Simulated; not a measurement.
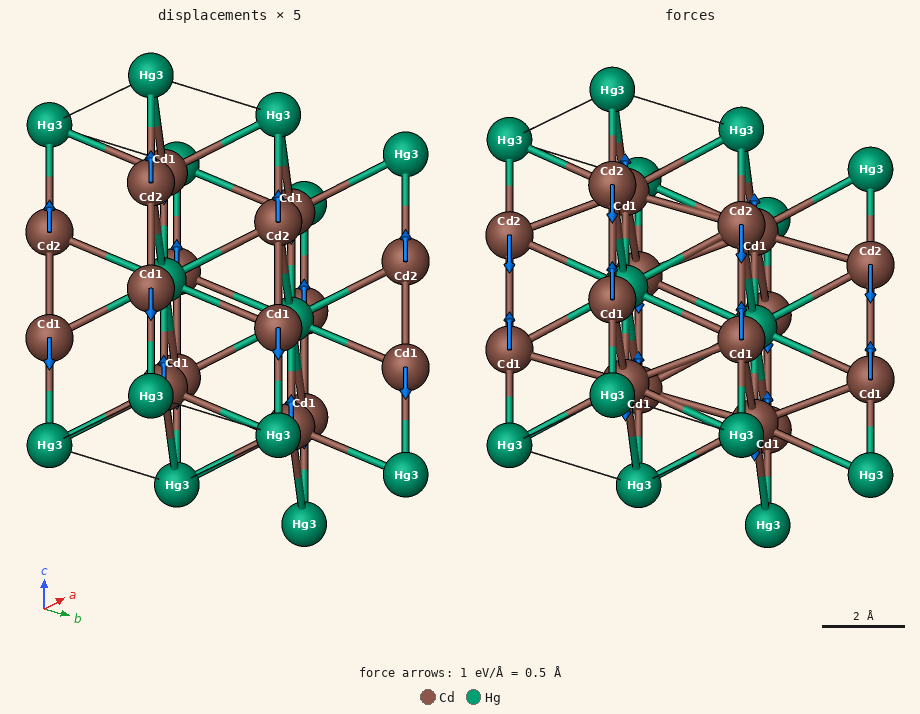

Left: a symmetric starting cell of Cd2Hg, with blue arrows for the displacements applied to it (without the part that the change of the cell carries along). Right: the displaced structure with the computed forces. Besides, the cell is strained by −4.6 % along c and +1.4 % across it (volume −2.0 %). Style: ball-and-stick. Shown: the conventional cell (2 times the calculation's cell), repeated 1 × 2 × 1 with one cell outlined, from a free direction. Lengths and directions refer to the drawn axes.

Computed with DFT PBE, scalar-relativistic, plane waves, PAW. (plane-wave cutoff 420 eV; k-point mesh 14 × 14 × 14; occupations gaussian; smearing width 0.1 eV; no spin polarisation)

Question: How do the forces relate to the distortion?

Answer: The Cd atoms are displaced by 0.18 Å relative to the cell: Cd1 0.18 Å along −c. No relaxation follows. The starting cell wasn't computed here and needn't be at equilibrium, so the pressure needn't be due to the change alone. Among the bonded contacts that change: Cd–Hg 2.868 → 2.560 Å, Cd–Cd 2.846 → 3.064 Å, Cd–Cd 3.188 → 3.058 Å, Cd–Hg 3.178 → 3.262 Å. The space group stays I4/mmm (No. 139). The pressure is 8.2 GPa (not all of it need come from the change, since the unchanged cell can be under pressure at this level too). The principal stresses (compression positive) are 20.3 GPa along c and 2.1 GPa across it. The largest forces, 2.1 eV/Å, act on Cd1 and Cd2; on Cd1 it points along +c. The forces point straight back along the displacements (cosine −1.00).

The PBE single point behind this (3 atoms in its input) took 45 s (wall time) on one thread (processor not recorded). The program was a development build.
